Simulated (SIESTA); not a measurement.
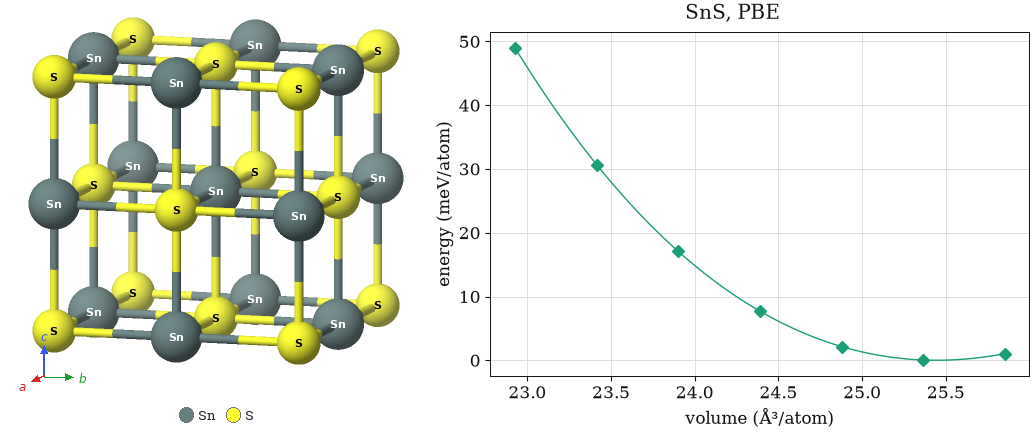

The picture above shows the energy against volume for SnS, space group Fm-3m (No. 225). The conventional cell is drawn beside the plot.

Cell as given: a = 4.101 Å, b = 4.101 Å, c = 4.101 Å, α = 60.00°, β = 60.00°, γ = 60.00°; 2 atoms.

How it was computed, with SIESTA 5.4.2: DFT in numerical atomic orbitals with pseudopotentials, no spin polarisation; energies at scaled volumes of the given cell, shape and fractions fixed, counted from the fit's minimum, third-order Birch-Murnaghan fit. Level: PBE.

- k mesh: 8×8×8
- occupations: Fermi–Dirac
- smearing width: 0.05 eV
- potentials: PseudoDojo 0.4 standard NC
- program settings: basis DZP, mesh cutoff 500 Ry

This calculation gives: equilibrium volume 25.44 Å³/atom and bulk modulus 52.3 GPa.

Now S is replaced by P on all its sites, which gives SnP in the same structure. What happens?

The equilibrium volume falls from 25.44 to 22.34 Å³/atom (−12 %) and the bulk modulus rises from 52.3 to 68.7 GPa (+31 %).

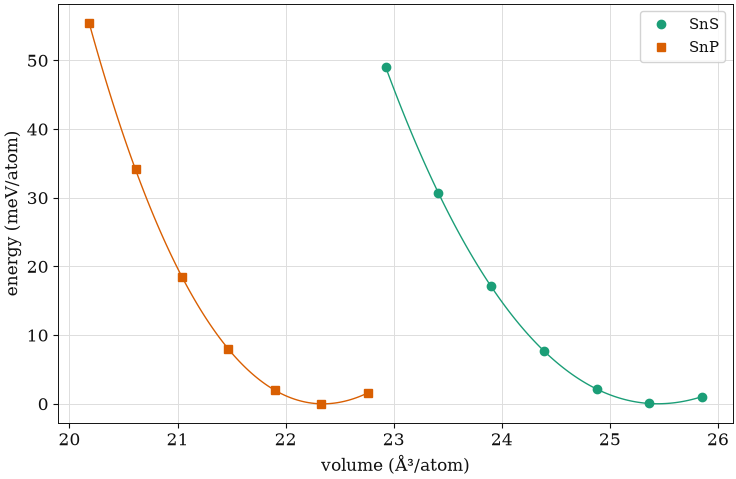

The two results together.

V0 and the bulk modulus come from third-order Birch–Murnaghan fits.

Timing: of two timed runs behind this (PBE equation of state; inputs of 2 atoms), the shorter took 3.2 min of wall time and the longer 5 min, on one thread of Arm Neoverse V1 or Arm Neoverse V2. The hosts were shared, so the times are rough.
